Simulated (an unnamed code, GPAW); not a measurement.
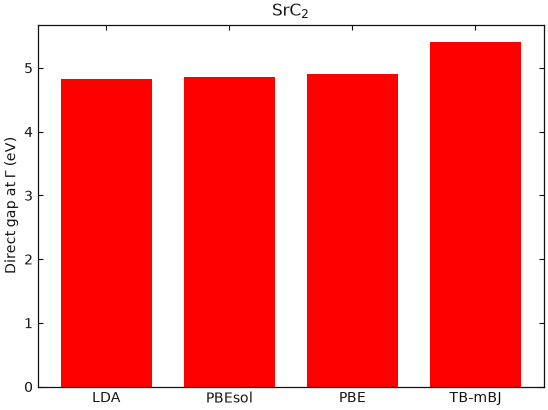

Direct gap at Γ, by several methods on one cell of SrC2, space group I4/mmm (No. 139), 3 atoms in the primitive cell; a = 4.114 Å, c = 6.766 Å (tetragonal axes). All runs are without spin-orbit coupling and carry no moments. The smallest gap is indirect or lies off these points.

| method | program | Γ (eV) |
| --- | --- | --- |
| LDA | GPAW | 4.82 |
| PBEsol | unnamed-code LAPW | 4.85 |
| PBE | unnamed code (PAW made for the crystal) | 4.90 |
| TB-mBJ | GPAW | 5.41 |

Question: One method is left out: r2SCAN. Predict its row. It was run as: r2SCAN, GPAW PAW data sets (gpaw-data 1.2.1), 7×7×7 k mesh, 800 eV cutoff, Fermi-Dirac smearing of 0.05 eV (GPAW 26.7.0).

Answer: A meta-GGA of this kind opens the gap over the LDA and GGA values shown, the highest of which is 4.90 eV (PBE) at Γ. r2SCAN gives 5.29 eV at Γ, which is +0.39 eV from PBE at Γ.

Question: How do the methods rank at Γ?

Answer: From low to high: LDA 4.82, PBEsol 4.85, PBE 4.90, r2SCAN 5.29, TB-mBJ 5.41 eV. Too close to rank are LDA against PBEsol (different programs, potentials, meshes and cutoffs) and PBEsol against PBE (different bases).

Settings. LDA: the program's PAW data sets (release 1.2.1) made for this functional, 7×7×7 k mesh, 600 eV cutoff, Fermi-Dirac smearing of 0.05 eV (GPAW). PBEsol: all-electron LAPW, 9×9×9 k mesh, Fermi-Dirac smearing of 0.05 eV (unnamed code). PBE: PAW data sets made for the crystal, 9×9×9 k mesh, fixed occupations (unnamed code). TB-mBJ: GPAW PAW data sets for LDA (gpaw-data 1.2.1), 8×8×8 k mesh, 800 eV cutoff, Fermi-Dirac smearing of 0.05 eV (GPAW 26.7.0).

The runs come from different programs and meshes, which adds differences of its own. LDA, GGA and most meta-GGA functionals understate gaps. r2SCAN and TB-mBJ: the PAW data sets were made with another functional. TB-mBJ: this is a model potential built to give gaps, with no total energy. Over all k points computed the smallest gap is 1.85 eV in LDA (mesh alone), 1.81 eV in PBEsol, 1.98 eV in PBE (mesh alone), 2.27 eV in r2SCAN and 3.34 eV in TB-mBJ (mesh alone), and a mesh with an odd division can miss a smaller one.

Cost (wall time): PBEsol band structure in the unnamed code, 62 s on 2 threads. The hosts were shared with other jobs. The unnamed code was a development build.
